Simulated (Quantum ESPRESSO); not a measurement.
**A series of single points on CSO**

System: CSO (R3m, 3 atoms in the cell).
Method: Kohn-Sham DFT of a periodic cell, r2SCAN, SG15 PBE 1.2, no spin polarisation (Quantum ESPRESSO 7.5).

The 7 runs differ only in the geometry, by an even scaling of the cell at fixed fractional positions. The structure derives from a Materials Project entry.

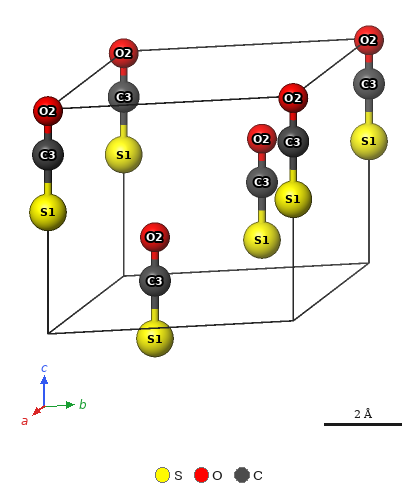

Figure 1. The structure of run 4 (ball-and-stick view of the cell 3 times as large as that of the calculation, set on its symmetry axes, seen slightly off an axis; atoms are numbered from 1 in the order of the input). An atom can appear more than once, as a periodic image.

**Input of run 4**
```
&CONTROL
  calculation = 'scf'
  prefix = 'pwscf'
  outdir = './tmp'
  pseudo_dir = './pseudo'
  tstress = .true.
  disk_io = 'nowf'
/
&SYSTEM
  ibrav = 0
  nat = 3
  ntyp = 3
  ecutwfc = 88
  nbnd = 14
  input_dft = 'r2scan'
  occupations = 'smearing'
  smearing = 'fd'
  degauss = 0.00367493
  nosym = .true.
  nr1 = 60
  nr2 = 60
  nr3 = 60
/
&ELECTRONS
  conv_thr = 1d-08
  electron_maxstep = 120
  mixing_beta = 0.5
/
ATOMIC_SPECIES
S     32.0600 S_ONCV_PBE-1.2.upf
O     15.9990 O_ONCV_PBE-1.2.upf
C     12.0110 C_ONCV_PBE-1.2.upf
CELL_PARAMETERS angstrom
   3.2939890256    1.9017854506    2.0235195782
  -3.2939890256    1.9017854506    2.0235195782
   0.0000000000   -3.8035709013    2.0235195782
ATOMIC_POSITIONS crystal
S      0.5410040000    0.5410040000    0.5410040000
O      0.9914930000    0.9914930000    0.9914930000
C      0.7977030000    0.7977030000    0.7977030000
K_POINTS automatic
5 5 5 0 0 0
```

Command:
```bash
OMP_NUM_THREADS=1 mpirun -n 4 pw.x -nk 2 -in pw.in > pw.out
```

Lattice vectors (Å) and fractional positions of run 4:
```
   3.293989    1.901785    2.023520
  -3.293989    1.901785    2.023520
   0.000000   -3.803571    2.023520
S   0.541004  0.541004  0.541004
O   0.991493  0.991493  0.991493
C   0.797703  0.797703  0.797703
```

Run 6 differs from it as follows:
```diff
-   3.2939890256    1.9017854506    2.0235195782
-  -3.2939890256    1.9017854506    2.0235195782
-   0.0000000000   -3.8035709013    2.0235195782
+   3.3373359574    1.9268118133    2.0501478895
+  -3.3373359574    1.9268118133    2.0501478895
+   0.0000000000   -3.8536236267    2.0501478895
```

**Results, with one run withheld**

| run | volume per atom (Å³) | free energy per atom, from the lowest run given (meV) | pressure (GPa) | gap on the mesh (eV) |
| --- | --- | --- | --- | --- |
| 1 | 23.831 | 5.44 | 2.36 | 5.61 |
| 2 | 24.338 | 0.40 | 0.82 | 5.56 |
| 3 | 24.845 | 0.00 | −0.58 | 5.51 |
| 4 | 25.353 | 3.80 | −1.84 | 5.45 |
| 5 | 25.860 | 11.40 | −2.98 | 5.39 |
| 6 | 26.367 | ? | ? | ? |
| 7 | 26.874 | 36.58 | −4.95 | 5.27 |

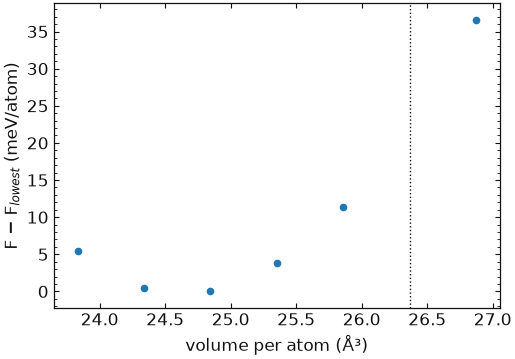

Figure 2. Free energy per atom of the runs given; the dotted line marks run 6.

What should run 6 give?

A cubic polynomial in V^(−2/3) (the Birch–Murnaghan form), fitted to the 6 runs given, misses them by under 0.01 meV per atom. With x = V^(−2/3) − 0.11649 Å⁻², it reads F = 1.8173 − 2699.1 x + 8.3409e+05 x² − 4.9187e+05 x³ (meV per atom). At run 6 it gives 22.43 meV per atom, and the run itself gives 22.43. The slope of the fit gives a pressure −dF/dV of −4.00 GPa there, and the run prints −4.01 GPa. The fit has its minimum at 24.636 Å³ per atom, where V d²F/dV² gives 67.1 GPa. Cell shape and fractional positions are held, so this is the stiffness under even scaling; the relaxed bulk modulus wasn't computed and can be far lower in a crystal of layers, chains or molecules like this one. The gap on the mesh goes, without turning, from 5.61 eV in run 1 to 5.27 eV in run 7; run 6 has 5.33 eV. These are gaps of this functional on this mesh, which can miss the band edges; they aren't the measured gap.

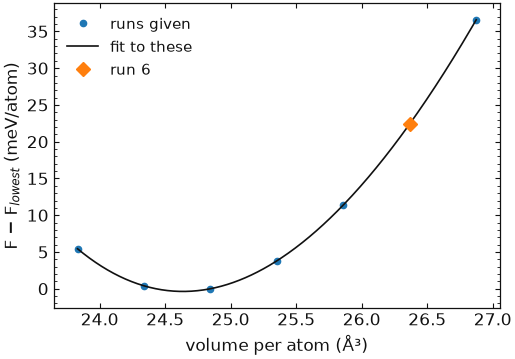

Figure 3. The fit and the withheld run.

**Some lines of the output (run 6)**
```
[...]
     total energy              =     -63.71676722 Ry
     total energy              =     -63.75287235 Ry
     total energy              =     -63.75387493 Ry
     total energy              =     -63.75399807 Ry
     total energy              =     -63.75401585 Ry
     total energy              =     -63.75401814 Ry
     total energy              =     -63.75401835 Ry
     total energy              =     -63.75401843 Ry
     total energy              =     -63.75401845 Ry
     the Fermi energy is     1.7101 ev
!    total energy              =     -63.75401845 Ry
     The total energy is F=E-TS. E is the sum of the following terms:
     Computing stress (Cartesian axis) and pressure
          total   stress  (Ry/bohr**3)                   (kbar)     P=      -40.12
```

Notes: Further notes kept with the run: potentials made for another functional. Points of doubt noted for this run: potentials made for another functional.

Timing: 7 timed runs behind this (r2SCAN single point; inputs of 3 atoms) took 2.4 to 2.9 min of wall time each (median 2.5 min), on 4 MPI ranks of Arm Neoverse V1. The hosts were shared with other jobs, which can slow a run.
